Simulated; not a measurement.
**Run report: PtS2, geometry relaxation (part 2 of 2)**

The same run, continued: PtS2 (P-3m1, 3 atoms in the cell); DFT PBEsol, scalar-relativistic, plane waves, PAW, no spin polarisation; cutoff 420 eV, 12×12×8 k-mesh, Gaussian smearing of 0.02 eV. The structure derives from an entry of the Crystallography Open Database.

Geometry of the input (Å; fractional positions):
```
3.5432  0.0000  0.0000
-1.7716  3.0685  0.0000
0.0000  0.0000  5.0388
Pt 0.0000  0.0000  0.0000
S  0.3333  0.6667  0.2500
S  0.6667  0.3333  0.7500
```

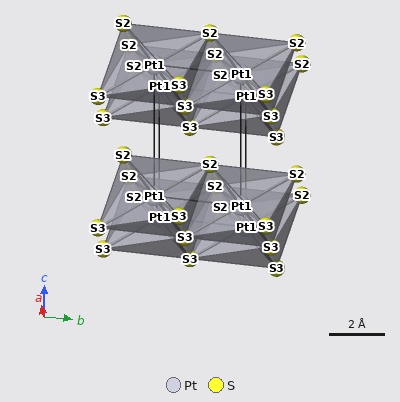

**Figure 1.** The geometry at step 2 of the log (polyhedral view of the cell of the calculation, seen at an oblique angle; polyhedra are completed across the faces of the cell; atoms are numbered from 1 in the order of the input).

Log, continued
```
relax step   4: F+E_penalty+E_count = -14154.88164301 eV  Δ(F+E_penalty+E_count) = -1.085e-3 eV  max|allowed force component| = 1.197e-3 eV/Å  Δτ_max = 0.0111 Å  P = +0.005 GPa  Ω = 53.726 Å³  energy of the carried Pulay correction = +1.764e-4 eV  (6 SCF iters, dr2 threshold 3.00e-7 eV, accepted)
Crystal: 3 atoms, lattice volume = 52.337 Å³
Basis set: ecut = 420 eV, 1005 PW (Γ), exchange–correlation on 48×48×72 points (8 copies of the dense FFT grid, shifted against one another)
iter 1 solved again at ethr=9.09e-6 eV; its pass at ethr=3.10e-3 eV (dr2=2.73e-3 eV) is discarded
SCF iter   1: F=—  HF=-14154.883575 eV  |F-HF|=—  |Δ(HF+E_count)|=         —  Δρ=3.31e-3  dr2=2.50e-3  ethr=9.09e-6  ⟨swp⟩=2.1  Hψ=16390  notcnv=0
preconditioner: auto → Resta (q_TF=auto, 2.487 Å⁻¹)  ε∞=7.2  [insulator: Δε(μ)=0.179 eV  Ē_g=9.658 eV  σ=0.020 eV  W_gap=1.00  n_scr=20 (ndim 8)  ℏωp=24.1 eV  f_vac=0.003  D(μ)=0.00/eV (n_scr^D=0)  ε∞_Penn≈7.2]
SCF iter   2: F=—  HF=-14154.883292 eV  |F-HF|=—  |Δ(HF+E_count)|=   2.83e-4  Δρ=1.82e-3  dr2=7.73e-4  ethr=8.33e-6  ⟨swp⟩=1.0  Hψ=2489  notcnv=0
SCF iter   3: F=—  HF=-14154.883166 eV  |F-HF|=—  |Δ(HF+E_count)|=   1.25e-4  Δρ=1.37e-4  dr2=1.44e-5  ethr=2.58e-6  ⟨swp⟩=1.5  Hψ=3235  notcnv=0
SCF iter   4: F=—  HF=-14154.883171 eV  |F-HF|=—  |Δ(HF+E_count)|=   4.58e-6  Δρ=5.60e-5  dr2=1.82e-6  ethr=4.79e-8  ⟨swp⟩=2.6  Hψ=3823  notcnv=0
iter 5 did not close the SCF: its close was put off for the readings that it lacked (scf_convergence_deferred on its scf_iter line)
SCF iter   5: F=-14154.883171 eV  HF=-14154.883171 eV  |F-HF|=4.63e-8  |Δ(HF+E_count)|=   1.62e-7  Δρ=1.25e-5  dr2=5.69e-8  ethr=6.06e-9  ⟨swp⟩=2.1  Hψ=3657  notcnv=0
SCF iter   6: F=-14154.883171 eV  HF=-14154.883171 eV  |F-HF|=6.61e-9  |Δ(HF+E_count)|=   5.09e-8  Δρ=3.31e-6  dr2=4.50e-9  ethr=1.90e-10  ⟨swp⟩=5.7  Hψ=14797  notcnv=0
SCF 5 converged in 6 iterations: F = -14154.883171 eV  dr2 = 4.50e-9
relax step   5: F+E_penalty+E_count = -14154.88317109 eV  Δ(F+E_penalty+E_count) = -1.528e-3 eV  max|allowed force component| = 1.642e-2 eV/Å  Δτ_max = 0.0339 Å  P = +0.051 GPa  Ω = 52.337 Å³  energy of the carried Pulay correction = +4.134e-4 eV  (6 SCF iters, dr2 threshold 2.13e-7 eV, accepted)
Crystal: 3 atoms, lattice volume = 52.758 Å³
iter 1 solved again at ethr=6.73e-7 eV; its pass at ethr=3.10e-3 eV (dr2=2.02e-4 eV) is discarded
SCF iter   1: F=—  HF=-14154.883260 eV  |F-HF|=—  |Δ(HF+E_count)|=         —  Δρ=9.58e-4  dr2=2.13e-4  ethr=6.73e-7  ⟨swp⟩=2.1  Hψ=15198  notcnv=0
preconditioner: auto → Resta (q_TF=auto, 2.483 Å⁻¹)  ε∞=7.2  [insulator: Δε(μ)=0.251 eV  Ē_g=9.654 eV  σ=0.020 eV  W_gap=1.00  n_scr=20 (ndim 8)  ℏωp=24.0 eV  f_vac=0.005  D(μ)=0.00/eV (n_scr^D=0)  ε∞_Penn≈7.2]
SCF iter   2: F=—  HF=-14154.883234 eV  |F-HF|=—  |Δ(HF+E_count)|=   2.50e-5  Δρ=5.24e-4  dr2=6.68e-5  ethr=6.73e-7  ⟨swp⟩=1.0  Hψ=2489  notcnv=0
SCF iter   3: F=—  HF=-14154.883238 eV  |F-HF|=—  |Δ(HF+E_count)|=   3.25e-6  Δρ=3.64e-5  dr2=8.11e-7  ethr=2.23e-7  ⟨swp⟩=2.2  Hψ=3942  notcnv=0
SCF iter   4: F=—  HF=-14154.883237 eV  |F-HF|=—  |Δ(HF+E_count)|=   1.12e-6  Δρ=9.59e-6  dr2=2.97e-8  ethr=2.70e-9  ⟨swp⟩=2.5  Hψ=3565  notcnv=0
iter 5 did not close the SCF: its close was put off for the readings that it lacked (scf_convergence_deferred on its scf_iter line)
SCF iter   5: F=-14154.883237 eV  HF=-14154.883237 eV  |F-HF|=1.07e-9  |Δ(HF+E_count)|=   1.67e-8  Δρ=1.99e-6  dr2=2.46e-9  ethr=9.89e-11  ⟨swp⟩=2.7  Hψ=4462  notcnv=0
SCF iter   6: F=-14154.883237 eV  HF=-14154.883237 eV  |F-HF|=9.46e-11  |Δ(HF+E_count)|=   1.58e-9  Δρ=4.60e-7  dr2=1.18e-10  ethr=8.20e-12  ⟨swp⟩=4.9  Hψ=13447  notcnv=0
SCF 6 converged in 6 iterations: F = -14154.883237 eV  dr2 = 1.18e-10
relax step   6: F+E_penalty+E_count = -14154.88323665 eV  Δ(F+E_penalty+E_count) = -6.556e-5 eV  max|allowed force component| = 5.974e-3 eV/Å  Δτ_max = 0.0105 Å  P = -0.059 GPa  Ω = 52.758 Å³  energy of the carried Pulay correction = +3.410e-4 eV  (6 SCF iters, dr2 threshold 1.68e-8 eV, accepted)
Crystal: 3 atoms, lattice volume = 52.669 Å³
iter 1 solved again at ethr=5.32e-8 eV; its pass at ethr=3.10e-3 eV (dr2=1.60e-5 eV) is discarded
SCF iter   1: F=—  HF=-14154.883252 eV  |F-HF|=—  |Δ(HF+E_count)|=         —  Δρ=1.75e-4  dr2=1.12e-5  ethr=5.32e-8  ⟨swp⟩=3.1  Hψ=14507  notcnv=0
preconditioner: auto → Resta (q_TF=auto, 2.484 Å⁻¹)  ε∞=7.2  [insulator: Δε(μ)=0.240 eV  Ē_g=9.657 eV  σ=0.020 eV  W_gap=1.00  n_scr=20 (ndim 8)  ℏωp=24.0 eV  f_vac=0.004  D(μ)=0.00/eV (n_scr^D=0)  ε∞_Penn≈7.2]
SCF iter   2: F=—  HF=-14154.883265 eV  |F-HF|=—  |Δ(HF+E_count)|=   1.34e-5  Δρ=9.53e-5  dr2=3.11e-6  ethr=3.73e-8  ⟨swp⟩=1.0  Hψ=2489  notcnv=0
SCF iter   3: F=—  HF=-14154.883265 eV  |F-HF|=—  |Δ(HF+E_count)|=   4.13e-7  Δρ=8.94e-6  dr2=6.96e-8  ethr=1.04e-8  ⟨swp⟩=1.6  Hψ=3077  notcnv=0
iter 4 did not close the SCF: its close was put off for the readings that it lacked (scf_convergence_deferred on its scf_iter line)
SCF iter   4: F=-14154.883265 eV  HF=-14154.883265 eV  |F-HF|=1.06e-9  |Δ(HF+E_count)|=   1.36e-8  Δρ=2.99e-6  dr2=4.63e-9  ethr=2.32e-10  ⟨swp⟩=2.3  Hψ=3349  notcnv=0
iter 5 did not close the SCF: its close was put off for the readings that it lacked (scf_convergence_deferred on its scf_iter line)
SCF iter   5: F=-14154.883265 eV  HF=-14154.883265 eV  |F-HF|=7.09e-11  |Δ(HF+E_count)|=  9.64e-11  Δρ=5.29e-7  dr2=1.10e-10  ethr=1.54e-11  ⟨swp⟩=2.1  Hψ=3572  notcnv=0
SCF iter   6: F=-14154.883265 eV  HF=-14154.883265 eV  |F-HF|=7.28e-12  |Δ(HF+E_count)|=  8.73e-11  Δρ=1.27e-7  dr2=1.25e-11  ethr=1.00e-12  ⟨swp⟩=5.0  Hψ=11744  notcnv=0
SCF 7 converged in 6 iterations: F = -14154.883265 eV  dr2 = 1.25e-11
relax step   7: F+E_penalty+E_count = -14154.88326497 eV  Δ(F+E_penalty+E_count) = -2.832e-5 eV  max|allowed force component| = 3.039e-3 eV/Å  Δτ_max = 0.0013 Å  P = +0.027 GPa  Ω = 52.669 Å³  energy of the carried Pulay correction = +3.562e-4 eV  (6 SCF iters, accepted)
Basis set: ecut = 420 eV, 1005 PW (Γ), exchange–correlation on 48×48×64 points (8 copies of the dense FFT grid, shifted against one another)
Initial wavefunctions: pseudopotential atomic-orbital guess (no wavefunctions were taken with the density)
iter 1 solved again at ethr=1.07e-7 eV; its pass at ethr=3.10e-3 eV (dr2=3.20e-5 eV) is discarded
SCF iter   1: F=—  HF=-14154.882883 eV  |F-HF|=—  |Δ(HF+E_count)|=         —  Δρ=9.16e-5  dr2=5.82e-7  ethr=1.07e-7  ⟨swp⟩=3.0  Hψ=19585  notcnv=0
preconditioner: auto → Resta (q_TF=auto, 2.484 Å⁻¹)  ε∞=7.2  [insulator: Δε(μ)=0.239 eV  Ē_g=9.658 eV  σ=0.020 eV  W_gap=1.00  n_scr=20 (ndim 8)  ℏωp=24.0 eV  f_vac=0.005  D(μ)=0.00/eV (n_scr^D=0)  ε∞_Penn≈7.2]
SCF iter   2: F=—  HF=-14154.882936 eV  |F-HF|=—  |Δ(HF+E_count)|=   5.31e-5  Δρ=4.55e-5  dr2=1.30e-7  ethr=1.94e-9  ⟨swp⟩=2.7  Hψ=4381  notcnv=0
SCF iter   3: F=—  HF=-14154.882936 eV  |F-HF|=—  |Δ(HF+E_count)|=   5.95e-7  Δρ=3.64e-6  dr2=1.26e-9  ethr=4.32e-10  ⟨swp⟩=2.0  Hψ=4157  notcnv=0
iter 4 did not close the SCF: its close was put off for the readings that it lacked (scf_convergence_deferred on its scf_iter line)
SCF iter   4: F=-14154.882937 eV  HF=-14154.882937 eV  |F-HF|=9.09e-12  |Δ(HF+E_count)|=   3.45e-9  Δρ=3.76e-7  dr2=2.73e-11  ethr=4.20e-12  ⟨swp⟩=2.8  Hψ=4435  notcnv=0
iter 5 did not close the SCF: its close was put off for the readings that it lacked (scf_convergence_deferred on its scf_iter line)
SCF iter   5: F=-14154.882937 eV  HF=-14154.882937 eV  |F-HF|=1.82e-12  |Δ(HF+E_count)|=  3.64e-12  Δρ=5.96e-8  dr2=1.72e-12  ethr=1.00e-12  ⟨swp⟩=1.0  Hψ=2489  notcnv=0
iter 6 did not close the SCF: its close was put off for the readings that it lacked (scf_convergence_deferred on its scf_iter line)
SCF iter   6: F=-14154.882937 eV  HF=-14154.882937 eV  |F-HF|=3.64e-12  |Δ(HF+E_count)|=  3.64e-12  Δρ=1.15e-8  dr2=1.13e-13  ethr=1.00e-12  ⟨swp⟩=1.0  Hψ=2489  notcnv=0
iter 7 did not close the SCF: its close was put off for the readings that it lacked (scf_convergence_deferred on its scf_iter line)
SCF iter   7: F=-14154.882937 eV  HF=-14154.882937 eV  |F-HF|=7.28e-12  |Δ(HF+E_count)|=    0.00e0  Δρ=3.11e-9  dr2=4.75e-15  ethr=1.00e-12  ⟨swp⟩=1.0  Hψ=2489  notcnv=0
SCF iter   8: F=-14154.882937 eV  HF=-14154.882937 eV  |F-HF|=5.46e-12  |Δ(HF+E_count)|=    0.00e0  Δρ=7.35e-10  dr2=4.06e-16  ethr=1.00e-12  ⟨swp⟩=2.0  Hψ=7076  notcnv=0
SCF 8 converged in 8 iterations: F = -14154.882937 eV  dr2 = 4.06e-16
relax step   8: F+E_penalty+E_count = -14154.88293650 eV  Δ(F+E_penalty+E_count) = +3.285e-4 eV  max|allowed force component| = 2.986e-3 eV/Å  Δτ_max = 0.0000 Å  P = +0.030 GPa  Ω = 52.669 Å³  stress off target by 3.66e-2 GPa  SCF on the basis re-selected at this cell (its energy is not comparable with the rows above)  (8 SCF iters)
basis re-selected at this cell: Δ(F+E_penalty+E_count) = +3.285e-4 eV, ΔP = +0.002 GPa vs the last step (what re-selecting the basis moved, of the pressure what is left beyond the Pulay correction that the steps carried, after the strain that the cell walked since its last selection, with what the two solves' SCF thresholds leave and, on support functions, any second-order correction that the steps lacked; it is no measure of the basis error at this ecutwfc). The dense FFT grid was sized anew with the basis: this SCF ran on 24×24×32 points, the steps before it on 24×24×36, so part of this shift can come from that change (see relax.cell in the input reference). This SCF's stress stands 3.66e-2 GPa from its target on what of the cell is left free (relax.cell.stress_tol is 5.00e-2 GPa) and its largest allowed force component is 2.99e-3 eV/Å (relax.f_tol is 5.00e-3 eV/Å): within both
SCF converged after 8 iterations
Free energy (F): -14154.882937 eV
Harris-Foulkes:  -14154.882937 eV  (|F-HF|=5.46e-12)
Internal energy: -14154.882937 eV  (E = F + TS)
E sigma→0 (E₀):  -14154.882937 eV
Fermi energy:    12.073566 eV
--- Per-component energies (eV) ---
  E_band       = -299.973009
  E_kinetic    = 850.628401
  E_local      = -2870.839770  (includes V_loc(G=0)·N_el)
  E_nonlocal   = 258.855239
  E_hartree    = 1119.697842
  E_xc         = -452.833395
  E_vxc        = -477.545126  (∫ρ·V_xc dr)
  E_paw        = -10484.049192  (= ΣΔE_a)
  E_vpaw       = -300.467612  (= ΣTr[D̂ρ^β])
  E_aug_tail   = 0.000176  (compensation charges beyond the density's cutoff)
  E_ewald      = -2576.753116
  E_core_change = 0.410880  (= ΣΔE_core)
  E_smearing   = -0.000000  (= −TS)
  E_closure    = 0.000000  (closes the sum)
  Σ components = -14154.882937   (vs F -14154.882937, Δ=0.00e0)
--- Forces (eV/Å), atoms counted from 1 ---
  atom   1  Pt     0.00000000     0.00000000     0.00000000
  atom   2  S     -0.00000000     0.00000000     0.00298607
  atom   3  S      0.00000000    -0.00000000    -0.00298607
  max |Σ_I F_I| component: 3.94e-31 eV/Å
--- Stress (GPa, compression-positive) ---
        0.036578      -0.000000      -0.000000
       -0.000000       0.036578       0.000000
       -0.000000       0.000000       0.016113
  P = ⅓ Tr σ = 0.0298 GPa (0.298 kbar)
--- Band table (eV; the first three rows and the last of 131) ---
  k-point 0: bands = ["-87.8966", "-42.0999", "-42.0999", "-41.9782", "-3.8934", "-0.5438", "4.4375", "4.8630", "4.8630", "7.7432", "7.7432", "9.5876", "10.4606", "10.4606", "11.9554", "13.4229", "13.4229", "15.6884", "16.9699"]
  k-point 1: bands = ["-87.8966", "-42.0999", "-42.0999", "-41.9782", "-3.8295", "-0.7255", "4.6798", "4.8703", "4.8703", "7.7355", "7.7355", "9.5455", "10.3926", "10.3926", "11.6910", "13.5497", "13.5497", "15.8260", "17.2727"]
  k-point 2: bands = ["-87.8966", "-42.0999", "-42.0999", "-41.9783", "-3.6510", "-1.1551", "4.8879", "4.8879", "5.2807", "7.7179", "7.7179", "9.3806", "10.2402", "10.2402", "11.1346", "13.8591", "13.8591", "16.2378", "17.9259"]
  k-point 130: bands = ["-87.8962", "-42.1144", "-42.1144", "-41.9754", "-1.5821", "-1.5821", "5.0482", "5.0482", "5.4026", "7.2826", "7.2826", "7.5393", "8.1845", "9.5333", "9.5333", "13.9431", "13.9431", "18.6810", "19.3440"]
--- Relaxed structure (7 steps of the walk, 7 accepted, 1 SCFs on fresh bases) ---
  F+E_penalty+E_count = -14154.88293650 eV   max|allowed force component| = 2.986e-3 eV/Å   (the final SCF, on the basis selected at the relaxed cell)
  cell:  # Å, volume = 52.6685 Å³
    - [3.5713268686445123, 5.8193377766564086e-11, 5.1952285311232396e-18]
    - [-1.7856634343726532, 3.092859793434982, 9.772091500623059e-29]
    - [7.38815799143762e-18, 4.2655550054929874e-18, 4.768275868030518]
  atoms:
    - { symbol: Pt, position: [-3.6910463271600903e-34, -1.1768348337091988e-35, 5.175895223977743e-35] }
    - { symbol: S, position: [0.3333333333333333, 0.6666666666666666, 0.25094620168756] }
    - { symbol: S, position: [0.6666666666666666, 0.3333333333333333, 0.7490537983124402] }
```

Trajectory as extended XYZ (Å, eV, eV/Å), 8 frames, from step=1 to step=8
```
3
Lattice="3.5432 0.0000 0.0000 -1.7716 3.0685 0.0000 0.0000 0.0000 5.0388" Properties=species:S:1:pos:R:3:forces:R:3 step=1 energy=-14154.84948 pressure_GPa=-2.83
Pt    0.0000    0.0000    0.0000    0.0000   0.0000   0.0000
S     0.0000    2.0457    1.2597    0.0000   0.0000  -0.5672
S     1.7716    1.0228    3.7791    0.0000   0.0000   0.5672
3
Lattice="3.5881 0.0000 0.0000 -1.7940 3.1074 0.0000 0.0000 0.0000 4.9731" Properties=species:S:1:pos:R:3:forces:R:3 step=2 energy=-14154.87048 pressure_GPa=-0.38
Pt    0.0000    0.0000    0.0000    0.0000   0.0000   0.0000
S     0.0000    2.0716    1.1735    0.0000   0.0000   0.2020
S     1.7940    1.0358    3.7996    0.0000   0.0000  -0.2020
3
Lattice="3.5601 0.0000 0.0000 -1.7800 3.0831 0.0000 0.0000 0.0000 4.9278" Properties=species:S:1:pos:R:3:forces:R:3 step=3 energy=-14154.88056 pressure_GPa=0.20
Pt    0.0000    0.0000    0.0000    0.0000   0.0000   0.0000
S     0.0000    2.0554    1.2016    0.0000   0.0000   0.0330
S     1.7800    1.0277    3.7262    0.0000   0.0000  -0.0330
3
Lattice="3.5625 0.0000 0.0000 -1.7813 3.0852 0.0000 0.0000 0.0000 4.8881" Properties=species:S:1:pos:R:3:forces:R:3 step=4 energy=-14154.88164 pressure_GPa=0.00
Pt    0.0000    0.0000    0.0000    0.0000   0.0000   0.0000
S     0.0000    2.0568    1.2027    0.0000   0.0000  -0.0012
S     1.7813    1.0284    3.6854    0.0000   0.0000   0.0012
3
Lattice="3.5715 0.0000 0.0000 -1.7857 3.0930 0.0000 0.0000 0.0000 4.7378" Properties=species:S:1:pos:R:3:forces:R:3 step=5 energy=-14154.88317 pressure_GPa=0.05
Pt    0.0000    0.0000    0.0000    0.0000   0.0000   0.0000
S     0.0000    2.0620    1.1976    0.0000   0.0000  -0.0164
S     1.7857    1.0310    3.5402    0.0000   0.0000   0.0164
3
Lattice="3.5712 0.0000 0.0000 -1.7856 3.0928 0.0000 0.0000 0.0000 4.7766" Properties=species:S:1:pos:R:3:forces:R:3 step=6 energy=-14154.88324 pressure_GPa=-0.06
Pt    0.0000    0.0000    0.0000    0.0000   0.0000   0.0000
S     0.0000    2.0618    1.1975    0.0000   0.0000  -0.0060
S     1.7856    1.0309    3.5792    0.0000   0.0000   0.0060
3
Lattice="3.5713 0.0000 0.0000 -1.7857 3.0929 0.0000 0.0000 0.0000 4.7683" Properties=species:S:1:pos:R:3:forces:R:3 step=7 energy=-14154.88327 pressure_GPa=0.03
Pt    0.0000    0.0000    0.0000    0.0000   0.0000   0.0000
S     0.0000    2.0619    1.1966    0.0000   0.0000   0.0030
S     1.7857    1.0310    3.5717    0.0000   0.0000  -0.0030
3
Lattice="3.5713 0.0000 0.0000 -1.7857 3.0929 0.0000 0.0000 0.0000 4.7683" Properties=species:S:1:pos:R:3:forces:R:3 step=8 energy=-14154.88294 pressure_GPa=0.03
Pt    0.0000    0.0000    0.0000    0.0000   0.0000   0.0000
S     0.0000    2.0619    1.1966    0.0000   0.0000   0.0030
S     1.7857    1.0310    3.5717    0.0000   0.0000  -0.0030
```

Results in brief

```csv
quantity,value
outcome,converged
space group (tolerance 0.01 Å),P-3m1 (164)
electrons treated,30
free energy,−14154.8829 eV
Fermi energy,12.074 eV
gap on the k-point mesh,0.24 eV
pressure,0.03 GPa
final volume,52.67 Å³
largest force (length of the vector) at the end,0.003 eV/Å
final cell,"a = 3.571 Å, b = 3.571 Å, c = 4.768 Å, α = 90.00°, β = 90.00°, γ = 120.00°"
hardware,"2 threads of Arm Neoverse V2, 24 GiB of memory available, shared host"
wall time,26 s (CPU time 52 s)
peak memory,0.41 GiB
```

Notes

Spin–orbit coupling is left out, which matters for Pt.
